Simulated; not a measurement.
## Geometry relaxation, with input and output: Mo₅Si (part 2 of 2)

Mo₅Si (slab, 6 atoms in the cell); DFT LDA, scalar-relativistic, plane waves, PAW, no spin polarisation; cutoff 420 eV, 9×9×1 k-mesh, Gaussian smearing of 0.1 eV. The structure derives from an entry of the Crystallography Open Database. The input holds or restrains some coordinates.

Geometry of the input (Å; fractional positions):
```
3.1113  0.0000  0.0000
0.0000  3.1113  0.0000
0.0000  0.0000  25.2226
Mo 0.5000  0.5000  0.3370
Mo 0.0000  0.0000  0.3987
Mo 0.5000  0.5000  0.4588
Mo 0.0000  0.0000  0.5229
Mo 0.5000  0.5000  0.5771
Si 0.0000  0.5000  0.6628
```

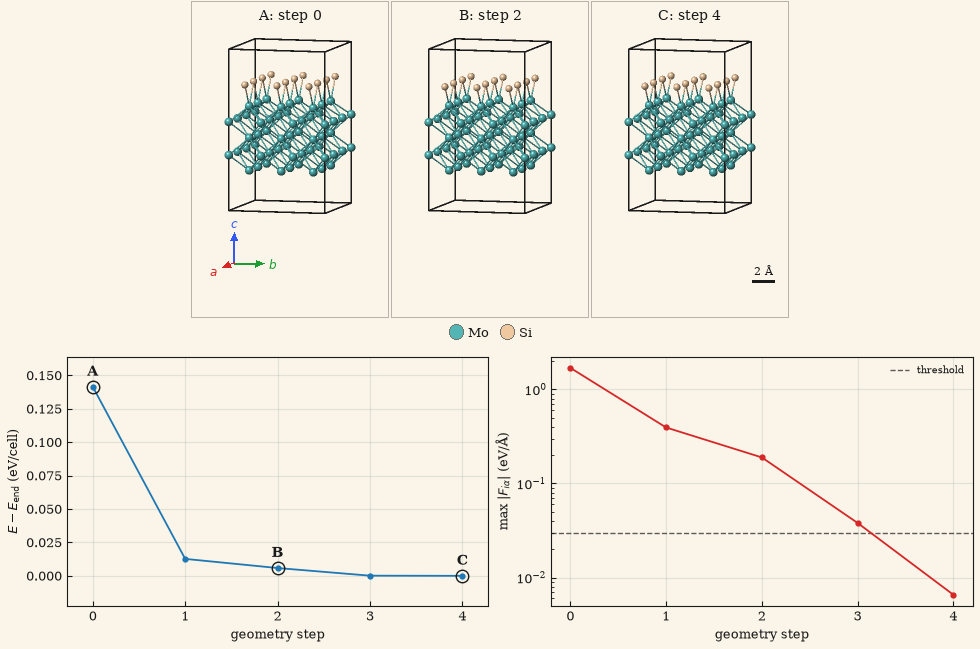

**Figure 1.** Frames of the restrained relaxation (ball-and-stick view of the 3 × 3 repeat of the cell, with the vacuum cut short, seen slightly off an axis) above the curves, on which the letters mark them (the first geometry is step 0 here and step 1 in the log).

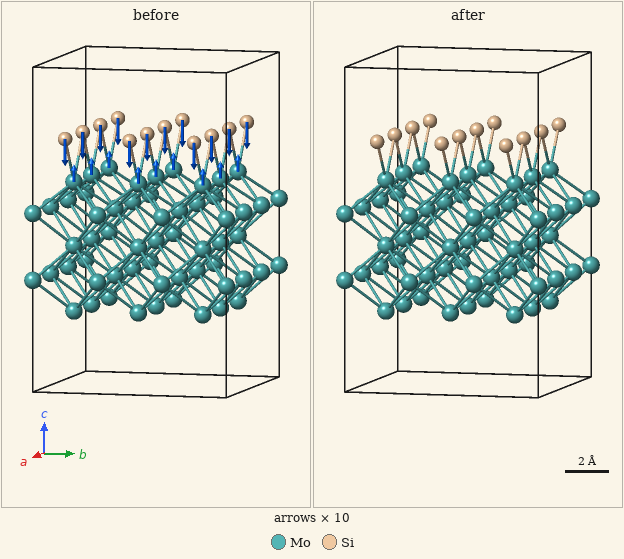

**Figure 2.** Before (left) and after (right) the restrained relaxation, at one scale (ball-and-stick view of the 3 × 3 repeat of the cell, with the vacuum cut short, seen slightly off an axis). The blue arrows give the displacements, magnified 10 times. Over 4 geometry steps the energy falls by 0.141 eV per cell of the calculation. Largest force component left free by the constraints: 1.7 eV/Å at the start, 0.0066 eV/Å at the end. Si6 moves most: 0.13 Å. Largest moves by element: Si 0.13 Å, Mo 0.08 Å. The lattice vectors keep their values. Among the contacts that change: Mo5–Si6 2.662 → 2.495 Å, Mo4–Mo5 2.591 → 2.644 Å, Mo3–Mo4 2.730 → 2.719 Å. Among the angles that change: Mo5–Si6–Mo5 71.5° → 77.2°, Si6–Mo5–Si6 71.5° → 77.2°, Mo4–Mo5–Mo4 116.2° → 112.6°. (Atoms are counted from 1 in the order of the input.)

```
WARN: The output density's exchange-correlation potential varies sharply where the density is thin. Do not read a vacuum level from v_tot or v_xc, or from such a field of the output density. On a cell that repeats whose density bears no net charge and no dipole along the vacuum's axis use v_es (v_loc + v_h of the components); under efield.dipole_correction with no amplitude use v_es + v_field, which holds any external_charges[].barrier, or the levels of the report's work_function block, which leave it out; under a non-zero efield.amplitude the vacuum is tilted and has no level; on a cell that repeats and bears such a dipole with no correction it is tilted too, and efield.dipole_correction with no amplitude gives each side of its ramp a level where efield: is served; in a cell that repeats whose density bears a net charge (total_charge, or a fill off its count) it is curved and has none; of a slab under crystal.periodic whose density bears no net charge use v_es, which has a level on each side, short of where the two are joined; of another it falls or rises all the way out and has none; of a slab beside external_charges read slab_vacuum_level instead, which it has where they leave it neutral. The grid or the basis barely resolves most such structure, and the values can differ between equally converged runs; as a rule a tighter scf.convergence.dr2_threshold does not remove it. Where the density itself ripples (under the LDA too) a higher basis.ecutwfc lessens it. The files hold the spikes' plane waves up to the density's cutoff. Files: v_tot_of_output_density and the like, and their columns of v_z.tsv (output.write_potential); v_xc_of_output_density and the like, and their columns of v_comp_z.tsv (output.write_potential_components). Measured: with its Gaussian average of σ = 0.25 Å subtracted twice, the exchange-correlation potential is over 0.1 eV at 69 of the grid points where the equally averaged density (valence and model cores) is under 1e-3 e/Å³, and 0.180 eV at the most among them, at an averaged density of 2.8e-5 e/Å³. The input density's (outcome.potential() and, of a run that writes arrays, v_tot and v_xc) is over 0.1 eV, so measured, at 70 points of its own thin density, 0.180 eV at the most. See output.write_potential in the manual, Limitations
SCF converged after 6 iterations
Free energy (F): -24818.532648 eV
Harris-Foulkes:  -24818.532648 eV  (|F-HF|=6.50e-9)
Internal energy: -24818.497755 eV  (E = F + TS)
E sigma→0 (E₀):  -24818.515201 eV
Entropy (-TS):   -0.034893 eV (-5.816 meV/atom)
Fermi energy:    4.292762 eV
Dipole field:    D = -0.033246 V/Å  (p = -0.044860 e·Å, saw-weighted, corrected)
Work function:   Φ+ = 5.2109 eV   Φ− = 4.3723 eV
Levels:          The Fermi level and band energies are counted from a zero that moves with the ramp; work functions are not
--- Per-component energies (eV) ---
  E_band       = -1427.826663
  E_kinetic    = 2244.537920
  E_local      = -99935.734318  (includes V_loc(G=0)·N_el)
  E_nonlocal   = 769.681846
  E_hartree    = 48710.938279
  E_xc         = -963.016605
  E_vxc        = -1185.279052  (∫ρ·V_xc dr)
  E_paw        = -15933.640427  (= ΣΔE_a)
  E_vpaw       = -741.089384  (= ΣTr[D̂ρ^β])
  E_aug_tail   = 0.000162  (compensation charges beyond the density's cutoff)
  E_efield     = 0.000746  (sawtooth field / dipole correction)
  E_vefield    = -1.843906  (∫n·V_field dr)
  E_ewald      = 40286.286231
  E_core_change = 2.448412  (= ΣΔE_core)
  E_smearing   = -0.034893  (= −TS)
  E_closure    = -0.000000  (closes the sum)
  Σ components = -24818.532648   (vs F -24818.532648, Δ=0.00e0)
--- Forces (eV/Å), atoms counted from 1 ---
  atom   1  Mo     0.00000000     0.00000000     1.27530094
  atom   2  Mo     0.00000000     0.00000000    -1.27683528
  atom   3  Mo     0.00000000     0.00000000     0.00344681
  atom   4  Mo     0.00000000     0.00000000    -0.00656930
  atom   5  Mo     0.00000000     0.00000000     0.00257701
  atom   6  Si     0.00000000     0.00000000     0.00202110
  max |Σ_I F_I| component: 5.87e-5 eV/Å
--- Band table (eV; the first three rows and the last of 25) ---
  k-point 0: bands = ["-56.7552", "-56.4981", "-56.3700", "-56.2472", "-55.9544", "-31.0787", "-31.0054", "-31.0045", "-30.8601", "-30.6429", "-30.6389", "-30.6294", "-30.3870", "-30.3870", "-30.2474", "-30.0639", "-30.0610", "-29.9706", "-29.8393", "-29.8223", "-4.5667", "-2.2035", "-1.0164", "-0.7603", "-0.5252", "0.0743", "0.5401", "0.7237", "1.8042", "2.9832", "3.0026", "3.2268", "3.2811", "3.4431", "3.5129", "3.9699", "4.1291", "4.2004", "4.2078", "4.2248", "5.4073", "5.4689", "5.6021", "5.6360", "6.4338"]
  k-point 1: bands = ["-56.7411", "-56.4904", "-56.3666", "-56.2545", "-55.9587", "-31.1186", "-31.0936", "-30.9767", "-30.8153", "-30.7428", "-30.6238", "-30.5372", "-30.4748", "-30.3846", "-30.1705", "-30.1143", "-30.0791", "-29.9466", "-29.8593", "-29.8408", "-4.4047", "-1.9585", "-0.8314", "-0.5686", "-0.3979", "0.1364", "0.6691", "0.7750", "1.9191", "2.6642", "2.7163", "2.8590", "3.4563", "3.5072", "3.6123", "3.6557", "3.7666", "4.2896", "4.7219", "4.8758", "4.9071", "5.2146", "5.7293", "6.2752", "6.2859"]
  k-point 2: bands = ["-56.7027", "-56.4708", "-56.3576", "-56.2752", "-55.9706", "-31.2514", "-31.2109", "-30.8954", "-30.8446", "-30.8056", "-30.5716", "-30.5518", "-30.4976", "-30.3799", "-30.1734", "-30.1317", "-30.1048", "-29.9286", "-29.9143", "-29.8669", "-3.9432", "-1.3238", "-0.4781", "-0.3446", "0.0737", "0.2984", "0.4749", "1.4645", "2.0537", "2.0874", "2.6136", "2.8992", "3.1543", "3.2743", "3.3508", "3.4605", "4.0033", "4.6088", "4.7443", "5.0657", "5.1445", "5.2970", "5.4366", "5.7859", "6.3834"]
  k-point 24: bands = ["-56.5805", "-56.4147", "-56.3116", "-56.3081", "-55.9738", "-31.4563", "-31.4393", "-31.0690", "-31.0199", "-30.7881", "-30.7641", "-30.6403", "-30.5030", "-30.4832", "-30.4660", "-30.1737", "-30.1680", "-30.1571", "-29.9257", "-29.9087", "-1.0491", "-0.4718", "-0.4254", "0.6529", "0.8777", "0.9524", "1.1133", "1.3578", "1.4721", "2.0018", "2.1949", "2.2586", "2.8720", "3.4308", "3.8175", "4.3887", "5.2474", "5.5953", "5.7885", "5.9429", "6.2571", "6.3113", "6.7447", "6.7693", "6.8195"]
--- Relaxed structure (5 steps of the walk, 5 accepted, 0 SCFs on fresh bases) ---
  F+E_penalty+E_count = -24818.53264764 eV   max|allowed force component| = 6.569e-3 eV/Å
  atoms:
    - { symbol: Mo, position: [0.5, 0.5, 0.33699869979999997] }
    - { symbol: Mo, position: [0.0, 0.0, 0.39867589699999995] }
    - { symbol: Mo, position: [0.5, 0.5, 0.4588820970940496] }
    - { symbol: Mo, position: [0.0, 0.0, 0.5222157907016878] }
    - { symbol: Mo, position: [0.5, 0.5, 0.5803904626722874] }
    - { symbol: Si, position: [0.0, 0.5, 0.6577128469393165] }
```

**Trajectory as extended XYZ (Å, eV, eV/Å), 5 frames, from step=1 to step=5**
```
6
Lattice="3.1113 0.0000 0.0000 0.0000 3.1113 0.0000 0.0000 0.0000 25.2226" Properties=species:S:1:pos:R:3:forces:R:3 step=1 energy=-24818.39117
Mo    1.5557    1.5557    8.5000    0.0000   0.0000   1.2098
Mo    0.0000    0.0000   10.0557    0.0000   0.0000  -1.2054
Mo    1.5557    1.5557   11.5715    0.0000   0.0000  -0.1001
Mo    0.0000    0.0000   13.1880    0.0000   0.0000  -0.6836
Mo    1.5557    1.5557   14.5571    0.0000   0.0000   1.6953
Si    0.0000    1.5557   16.7171    0.0000   0.0000  -0.9156
6
Lattice="3.1113 0.0000 0.0000 0.0000 3.1113 0.0000 0.0000 0.0000 25.2226" Properties=species:S:1:pos:R:3:forces:R:3 step=2 energy=-24818.51997
Mo    1.5557    1.5557    8.5000    0.0000   0.0000   1.2912
Mo    0.0000    0.0000   10.0557    0.0000   0.0000  -1.2584
Mo    1.5557    1.5557   11.5688    0.0000   0.0000   0.3722
Mo    0.0000    0.0000   13.1944    0.0000   0.0000  -0.0284
Mo    1.5557    1.5557   14.6972    0.0000   0.0000  -0.3939
Si    0.0000    1.5557   16.6368    0.0000   0.0000   0.0176
6
Lattice="3.1113 0.0000 0.0000 0.0000 3.1113 0.0000 0.0000 0.0000 25.2226" Properties=species:S:1:pos:R:3:forces:R:3 step=3 energy=-24818.52681
Mo    1.5557    1.5557    8.5000    0.0000   0.0000   1.2453
Mo    0.0000    0.0000   10.0557    0.0000   0.0000  -1.3994
Mo    1.5557    1.5557   11.5705    0.0000   0.0000  -0.1881
Mo    0.0000    0.0000   13.1420    0.0000   0.0000   0.1893
Mo    1.5557    1.5557   14.6058    0.0000   0.0000   0.0371
Si    0.0000    1.5557   16.5403    0.0000   0.0000   0.1158
6
Lattice="3.1113 0.0000 0.0000 0.0000 3.1113 0.0000 0.0000 0.0000 25.2226" Properties=species:S:1:pos:R:3:forces:R:3 step=4 energy=-24818.53253
Mo    1.5557    1.5557    8.5000    0.0000   0.0000   1.2768
Mo    0.0000    0.0000   10.0557    0.0000   0.0000  -1.2749
Mo    1.5557    1.5557   11.5744    0.0000   0.0000   0.0002
Mo    0.0000    0.0000   13.1717    0.0000   0.0000  -0.0041
Mo    1.5557    1.5557   14.6400    0.0000   0.0000  -0.0362
Si    0.0000    1.5557   16.5844    0.0000   0.0000   0.0381
6
Lattice="3.1113 0.0000 0.0000 0.0000 3.1113 0.0000 0.0000 0.0000 25.2226" Properties=species:S:1:pos:R:3:forces:R:3 step=5 energy=-24818.53265
Mo    1.5557    1.5557    8.5000    0.0000   0.0000   1.2753
Mo    0.0000    0.0000   10.0557    0.0000   0.0000  -1.2768
Mo    1.5557    1.5557   11.5742    0.0000   0.0000   0.0034
Mo    0.0000    0.0000   13.1717    0.0000   0.0000  -0.0066
Mo    1.5557    1.5557   14.6390    0.0000   0.0000   0.0026
Si    0.0000    1.5557   16.5893    0.0000   0.0000   0.0020
```

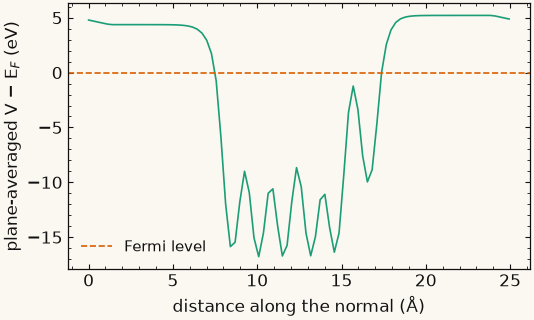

**Figure 3.** Plane average of the electrostatic potential energy of an electron across the cell, from the Fermi level. The vacuum level lies 5.21 eV above the Fermi level on the upper side and 4.37 eV on the lower.

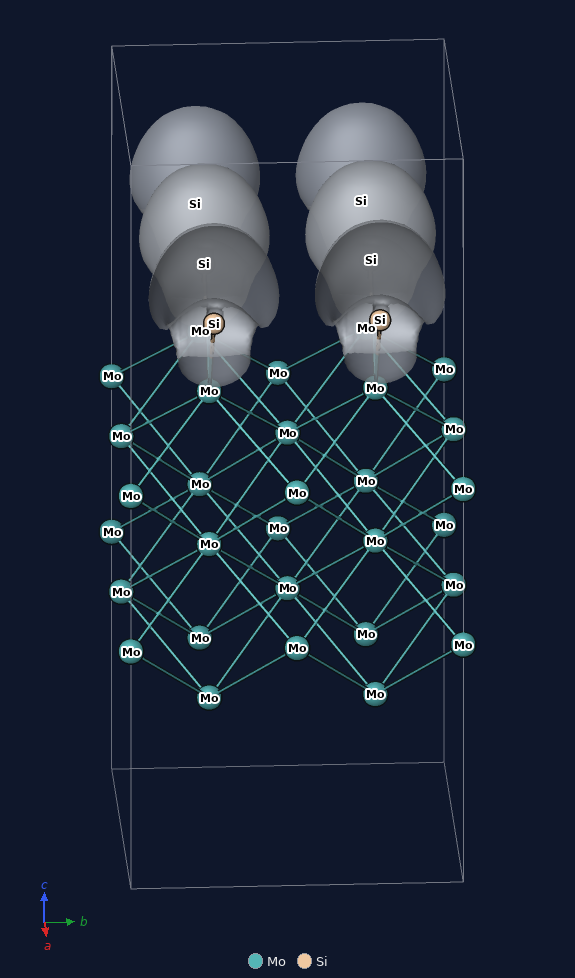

**Figure 4.** Isosurface of the ELF at 0.65 (grey), seen at an oblique angle. Only the valence region is drawn (cores and ρ < 0.01 e/Å³ removed). Sticks mark near contacts. Profiles from the grid: Si–Mo (2.49 Å): the ELF is about 0.45 at the midpoint. Mo–Mo (2.64 Å): the ELF is about 0.30 at the midpoint; no shared electron pair. In a PAW calculation such maps are meaningful between the atoms, not at the nuclei.

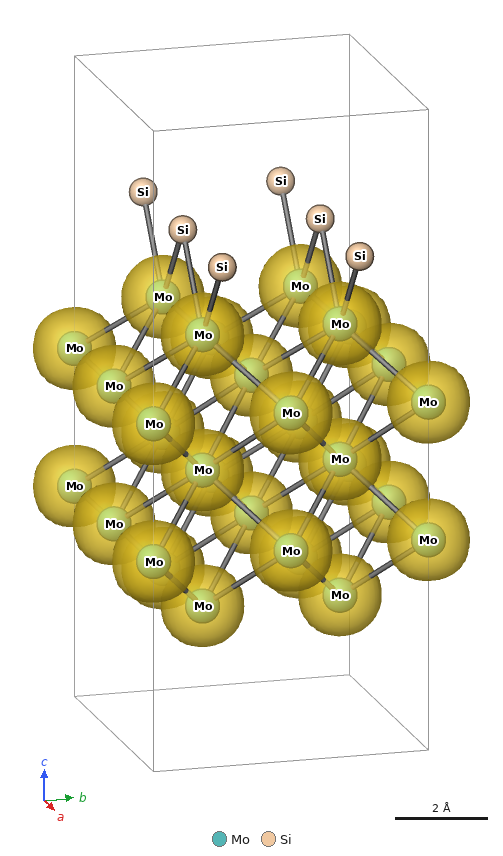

**Figure 5.** Isosurface of the valence pseudo-density at 1 e/Å³ (yellow), seen slightly off an axis. Sticks mark near contacts. At this value the density breaks into separate islands; it holds about 60 % of the electrons treated as valence (semicore included). It is pinched off along the Si–Mo (2.49 Å), Mo–Mo (2.64 Å) and Mo–Mo (2.69 Å) contacts. On the grid the lowest density along these lines, outside the cores, is 0.46 e/Å³ (Si–Mo, 2.49 Å), 0.44 e/Å³ (Mo–Mo, 2.64 Å) and 0.41 e/Å³ (Mo–Mo, 2.69 Å).

**Summary**

| quantity | value |
| --- | --- |
| outcome | converged under the restraints of the input |
| electrons treated | 74 |
| free energy | −24818.5326 eV |
| work function, top face | 5.21 eV |
| work function, bottom face | 4.37 eV |
| Fermi energy | 4.293 eV |
| gap on the k-point mesh | none (metallic) |
| final volume | 244.16 Å³ |
| work function (upper face) | 5.21 eV |
| largest force (length of the vector) at the end, held atoms and coordinates included | 1.277 eV/Å |
| hardware | 1 thread of Arm Neoverse V2, 128 GiB of memory available, shared host |
| wall time | 2.8 min |
| peak memory | 0.5 GiB |

**Notes**

The program warns: the exchange-correlation potential is rough where the density is thin.
